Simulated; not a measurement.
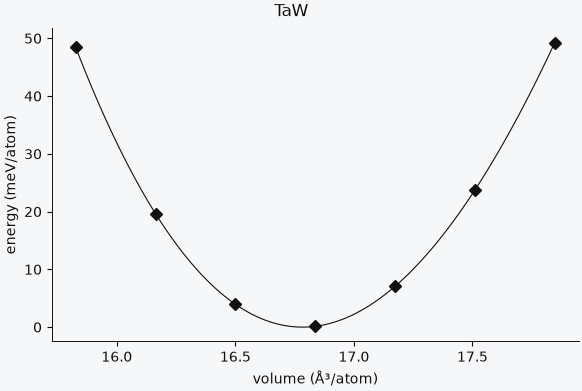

The picture above shows the energy against volume for TaW, space group Cmmm (No. 65).

Structure:
```xyz
2
Lattice="1.6141 -2.3070 0.0000 1.6141 2.3070 0.0000 0.0000 0.0000 4.5214" Properties=species:S:1:pos:R:3 pbc="T T T"
W     1.6141    0.0000    2.2607
Ta    0.0000    0.0000    0.0000
```

Calculation: plane-wave DFT, no spin polarisation; energies at scaled volumes of the given cell, shape and fractions fixed, counted from the fit's minimum, third-order Birch-Murnaghan fit. Level: r2SCAN.

k mesh 10×10×6; occupations Fermi–Dirac; smearing width 0.05 eV; potentials built-in PAW; wave cutoff 500 eV; density cutoff 2000 eV.

This calculation gives: equilibrium volume 16.78 Å³/atom and bulk modulus 259 GPa.

Now the level changes from r2SCAN to LDA. The second calculation uses wave cutoff 420.0 eV. Predict the effect.

The equilibrium volume falls from 16.78 to 16.16 Å³/atom (−3.7 %) and the bulk modulus rises from 259 to 276 GPa (+6.6 %).

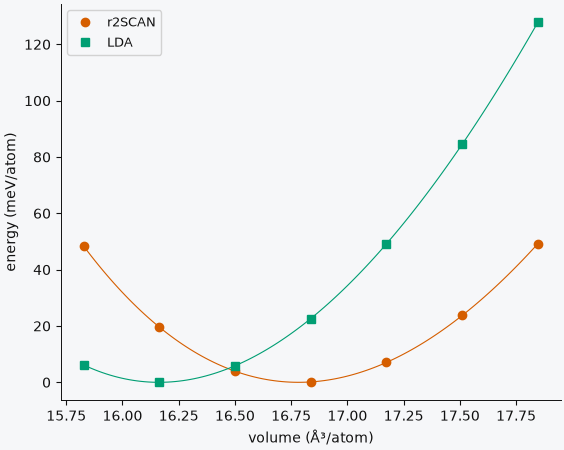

The two results together.

For both, limits of the calculation: the atomic fractions, and in a volume scan the shape, are frozen while scaling, which makes layered, chain and framework solids too stiff.

V0 and the bulk modulus come from third-order Birch–Murnaghan fits.

Wall time of the runs with 2 atoms in the input: LDA single point (7 runs), 1.6 to 2.2 s each; r2SCAN single point (7 runs), 3.6 to 4.9 s each; LDA equation of state, 13 s; r2SCAN equation of state, 28 s. They ran on 2 threads of Intel Xeon Platinum 8375C (Ice Lake). Each time covers all that its run computed. The hosts were shared, and the program was a development build.
